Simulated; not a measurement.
## Ta: a changed input and its effect

System: Ta (Im-3m, 1 atom in the cell).
Method of the first run: Kohn-Sham DFT of a periodic cell, PBE, built-in PAW earlier set, no spin polarisation.

The structure derives from an entry of the Crystallography Open Database. Text and figures count atoms from 1; the logs count them from 0 in places.

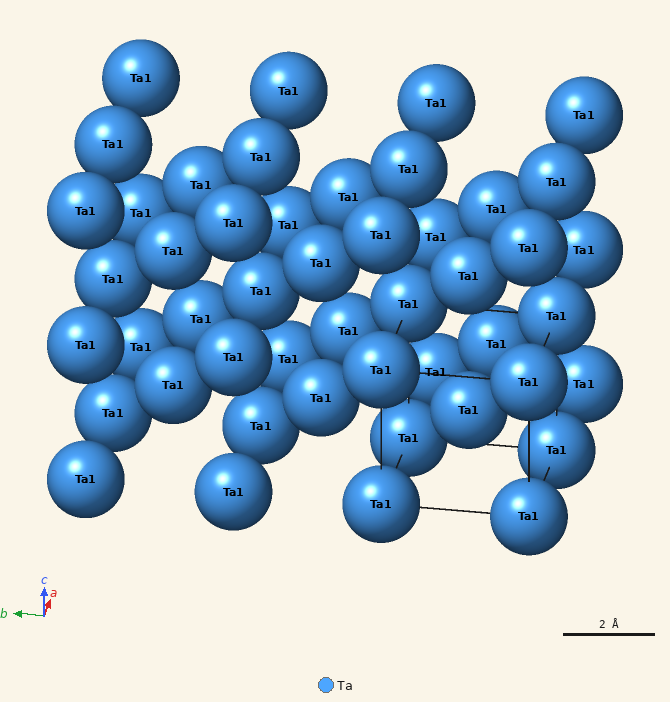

Figure 1. The structure as given in the input (spheres-only view of the cell 2 times as large as that of the calculation, set on its symmetry axes, repeated 2 × 3 × 2, seen at an oblique angle; atoms are numbered from 1 in the order of the input). An atom can appear more than once, as a periodic image.

### The input, the first run
```yaml
crystal:
  lattice:
    - [-1.6622159478, 1.6622159478, 1.6622159478]
    - [1.6622159478, -1.6622159478, 1.6622159478]
    - [1.6622159478, 1.6622159478, -1.6622159478]
  atoms:
    - { symbol: Ta, position: [0.0, 0.0, 0.0] }
hamiltonian:
  xc: pbe
  pseudopotentials: { kind: paw, level: accurate }
kpoints:
  mp_grid: { grid: [11, 11, 11] }
scf:
  occupations: { method: fermi_dirac, width: 0.05 }
output:
  forces: true
  stress: true
  eigenvalues: true
```

Command:
```bash
dft run input.yaml --threads 2 --pin off --max-ram 5632MiB --backend cpu --events-out ev --progress --plain --runs-dir out
```

Hardware: 2 threads of Arm Neoverse V2, 24 GiB of memory available, shared host.

### Output, shortened to warnings, some set-up lines, iterations and results (the first run)
```
Basis set: ecut = 640 eV, 675 PW (Γ), exchange–correlation on 48×48×48 points (8 copies of the dense FFT grid, shifted against one another)
Symmetry: 48 space group operations
k-points: 56 of 1331
Initial density: superposition of atomic densities (chi_scale 0.1, normalization cell)
[...]
SCF iter   1: F=—  HF=-16781.740031 eV  |F-HF|=—  |Δ(HF+E_count)|=         —  Δρ=4.32e-2  dr2=3.84e-1  ethr=3.10e-3  ⟨swp⟩=5.8  Hψ=4326  notcnv=0
SCF iter   2: F=—  HF=-16781.650938 eV  |F-HF|=—  |Δ(HF+E_count)|=   8.91e-2  Δρ=2.70e-2  dr2=1.41e-1  ethr=1.42e-3  ⟨swp⟩=3.0  Hψ=2151  notcnv=0  defer=8
SCF iter   3: F=—  HF=-16781.613148 eV  |F-HF|=—  |Δ(HF+E_count)|=   3.78e-2  Δρ=8.62e-3  dr2=1.36e-2  ethr=5.22e-4  ⟨swp⟩=2.2  Hψ=1801  notcnv=0  defer=8
SCF iter   4: F=—  HF=-16781.602221 eV  |F-HF|=—  |Δ(HF+E_count)|=   1.09e-2  Δρ=2.50e-3  dr2=4.87e-4  ethr=5.04e-5  ⟨swp⟩=2.0  Hψ=2002  notcnv=0  defer=8
SCF iter   5: F=—  HF=-16781.602847 eV  |F-HF|=—  |Δ(HF+E_count)|=   6.27e-4  Δρ=7.60e-4  dr2=1.10e-4  ethr=1.80e-6  ⟨swp⟩=2.0  Hψ=1520  notcnv=0  defer=8
SCF iter   6: F=—  HF=-16781.602839 eV  |F-HF|=—  |Δ(HF+E_count)|=   8.38e-6  Δρ=1.49e-4  dr2=2.05e-6  ethr=4.08e-7  ⟨swp⟩=2.0  Hψ=1641  notcnv=0  defer=8
SCF iter   7: F=—  HF=-16781.602853 eV  |F-HF|=—  |Δ(HF+E_count)|=   1.43e-5  Δρ=2.10e-5  dr2=3.71e-8  ethr=3.70e-10  ⟨swp⟩=5.6  Hψ=5591  notcnv=0
SCF iter   8: F=-16781.602853 eV  HF=-16781.602853 eV  |F-HF|=6.88e-10  |Δ(HF+E_count)|=   1.32e-8  Δρ=3.31e-6  dr2=1.07e-9  ethr=1.37e-10  ⟨swp⟩=2.0  Hψ=3548  notcnv=0
SCF 1 converged in 8 iterations: F = -16781.602853 eV  dr2 = 1.07e-9
SCF converged after 8 iterations
Free energy (F): -16781.602853 eV
Harris-Foulkes:  -16781.602853 eV  (|F-HF|=6.88e-10)
Internal energy: -16781.593469 eV  (E = F + TS)
E sigma→0 (E₀):  -16781.598161 eV
Entropy (-TS):   -0.009384 eV (-9.384 meV/atom)
Fermi energy:    22.248132 eV
--- Per-component energies (eV) ---
  E_band       = -9.506055
  E_kinetic    = 510.809618
  E_local      = -9059.216179  (includes V_loc(G=0)·N_el)
  E_nonlocal   = 2474.207675
  E_hartree    = 3000.964824
  E_xc         = -603.975950
  E_vxc        = -297.402454  (∫ρ·V_xc dr)
  E_paw        = -7358.698528  (= ΣΔE_a)
  E_vpaw       = 360.164391  (= ΣTr[D̂ρ^β])
  E_aug_tail   = 0.000005  (compensation charges beyond the density's cutoff)
  E_ewald      = -5745.684934
  E_smearing   = -0.009384  (= −TS)
  E_closure    = -0.000000  (closes the sum)
  Σ components = -16781.602853   (vs F -16781.602853, Δ=0.00e0)
--- Forces (eV/Å), atoms counted from 1 ---
  atom   1  Ta     0.00000000    -0.00000000     0.00000000
  max |Σ_I F_I| component: 7.23e-31 eV/Å
--- Stress (GPa, compression-positive) ---
       -1.295971      -0.000000       0.000000
       -0.000000      -1.295971      -0.000000
        0.000000       0.000000      -1.295971
  P = ⅓ Tr σ = -1.2960 GPa (-12.960 kbar)
```

For the second run the input was changed thus:
```diff
-  pseudopotentials: { kind: paw, level: accurate }
+  pseudopotentials: { kind: nc, accuracy: stringent }
```

What does this change do to the results?

The total energies belong to different models, so their difference says nothing on which is more stable or more accurate. The pressure goes from −1.30 to −1.76 GPa. The SCF takes 7 iterations against 8. The plane waves at Γ go from 675 to 3103.

### Output, shortened to warnings, some set-up lines, iterations and results (the second run)
```
Basis set: ecut = 1795.951492 eV, 3103 PW (Γ), exchange–correlation on 80×80×80 points (8 copies of the dense FFT grid, shifted against one another)
Symmetry: 48 space group operations
k-points: 56 of 1331
Initial density: superposition of atomic densities (chi_scale 0.1, normalization cell)
[...]
SCF iter   1: F=—  HF=-8823.905479 eV  |F-HF|=—  |Δ(HF+E_count)|=         —  Δρ=4.44e-2  dr2=4.03e-1  ethr=3.10e-3  ⟨swp⟩=6.0  Hψ=5073  notcnv=0
SCF iter   2: F=—  HF=-8823.813026 eV  |F-HF|=—  |Δ(HF+E_count)|=   9.25e-2  Δρ=2.73e-2  dr2=1.47e-1  ethr=1.49e-3  ⟨swp⟩=2.0  Hψ=1686  notcnv=0  defer=8
SCF iter   3: F=—  HF=-8823.765390 eV  |F-HF|=—  |Δ(HF+E_count)|=   4.76e-2  Δρ=3.94e-3  dr2=1.76e-3  ethr=5.45e-4  ⟨swp⟩=2.6  Hψ=1979  notcnv=0  defer=8
SCF iter   4: F=—  HF=-8823.765027 eV  |F-HF|=—  |Δ(HF+E_count)|=   3.63e-4  Δρ=8.47e-4  dr2=2.49e-5  ethr=6.51e-6  ⟨swp⟩=2.0  Hψ=1679  notcnv=0  defer=8
SCF iter   5: F=—  HF=-8823.765032 eV  |F-HF|=—  |Δ(HF+E_count)|=   4.71e-6  Δρ=2.70e-4  dr2=3.54e-6  ethr=9.22e-8  ⟨swp⟩=2.1  Hψ=1754  notcnv=0  defer=8
SCF iter   6: F=—  HF=-8823.765031 eV  |F-HF|=—  |Δ(HF+E_count)|=   1.26e-6  Δρ=4.73e-5  dr2=1.39e-7  ethr=1.31e-8  ⟨swp⟩=2.1  Hψ=1622  notcnv=0  defer=8
SCF iter   7: F=-8823.765031 eV  HF=-8823.765031 eV  |F-HF|=3.77e-10  |Δ(HF+E_count)|=   3.73e-8  Δρ=5.12e-6  dr2=1.97e-9  ethr=3.70e-10  ⟨swp⟩=5.6  Hψ=4274  notcnv=0
SCF 1 converged in 7 iterations: F = -8823.765031 eV  dr2 = 1.97e-9
SCF converged after 7 iterations
Free energy (F): -8823.765031 eV
Harris-Foulkes:  -8823.765031 eV  (|F-HF|=3.77e-10)
Internal energy: -8823.755459 eV  (E = F + TS)
E sigma→0 (E₀):  -8823.760245 eV
Entropy (-TS):   -0.009572 eV (-9.572 meV/atom)
Fermi energy:    22.958140 eV
--- Per-component energies (eV) ---
  E_band       = 10.355490
  E_kinetic    = 5639.126488
  E_local      = -6776.165160  (includes V_loc(G=0)·N_el)
  E_nonlocal   = -3157.544452
  E_hartree    = 2644.976343
  E_xc         = -1428.463743
  E_vxc        = -985.011135  (∫ρ·V_xc dr)
  E_ewald      = -5745.684934
  E_smearing   = -0.009572  (= −TS)
  E_closure    = -0.000000  (closes the sum)
  Σ components = -8823.765031   (vs F -8823.765031, Δ=0.00e0)
--- Forces (eV/Å), atoms counted from 1 ---
  atom   1  Ta     0.00000000     0.00000000     0.00000000
  max |Σ_I F_I| component: 3.94e-31 eV/Å
--- Stress (GPa, compression-positive) ---
       -1.763140       0.000000       0.000000
        0.000000      -1.763140      -0.000000
        0.000000      -0.000000      -1.763140
  P = ⅓ Tr σ = -1.7631 GPa (-17.631 kbar)
```

### The two runs side by side

```csv
quantity,the first run,the second run
outcome,converged,converged
free energy per atom (eV),−16781.6029,−8823.7650
"energy per atom, smearing taken to zero (eV)",−16781.5982,−8823.7602
gap on the mesh (eV),0.00,0.00
pressure (GPa),−1.30,−1.76
largest force (eV/Å),0.000,0.000
SCF iterations,8,7
irreducible k-points,56,56
plane waves at Γ,675,3103
wall time (shared host),0.91 s,2.7 s
```

For both runs: Spin–orbit coupling is left out, which matters for Ta.
